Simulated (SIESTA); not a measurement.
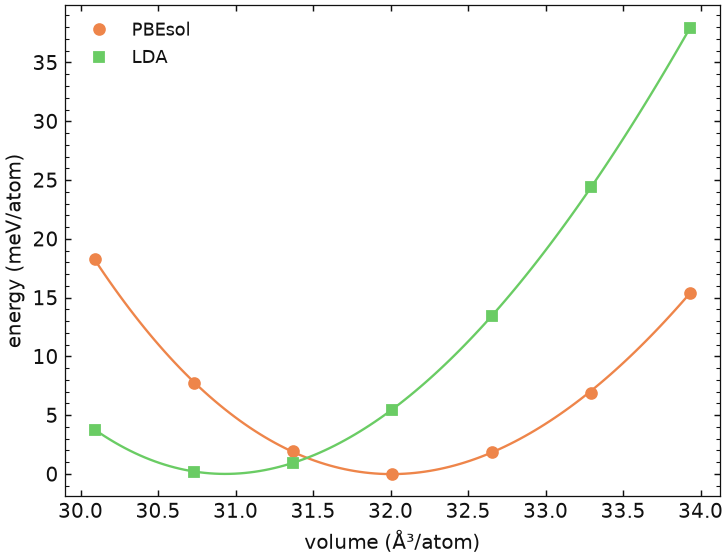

The figure shows the energy against volume, with one curve for each functional, for InSe (space group P-6m2).

Calculation (SIESTA 5.4.2): DFT in numerical atomic orbitals with pseudopotentials, no spin polarisation; energies at scaled volumes of the given cell, shape and fractions fixed, counted from the fit's minimum, third-order Birch-Murnaghan fit. All runs: no spin polarisation.

- k mesh: 6×6×2
- occupations: Fermi–Dirac
- smearing width: 0.05 eV
- potentials: PseudoDojo 0.4 standard, converted to PSML, two zetas on semicore shells

Tabulate the plotted points.

PBEsol:
```csv
volume (Å³/atom),energy (meV/atom)
30.09,18.27
30.73,7.75
31.37,1.92
32.01,0.04
32.65,1.88
33.29,6.93
33.93,15.42
```

LDA:
```csv
volume (Å³/atom),energy (meV/atom)
30.09,3.78
30.73,0.21
31.37,0.95
32.01,5.48
32.65,13.43
33.29,24.38
33.93,37.96
```

Limits of the calculation: mulliken charges of long orbitals; the atomic fractions, and in a volume scan the shape, are frozen while scaling, which makes layered, chain and framework solids too stiff.

Wall times with 8 atoms in the input: LDA single point (7 runs), 94 s to 1.9 min each; PBEsol single point (7 runs), 96 s to 1.9 min each; LDA equation of state, 12 min; PBEsol equation of state, 12 min. They ran on one thread of Arm Neoverse V2. This isn't a like-for-like benchmark. The hosts were shared, so the times are rough.
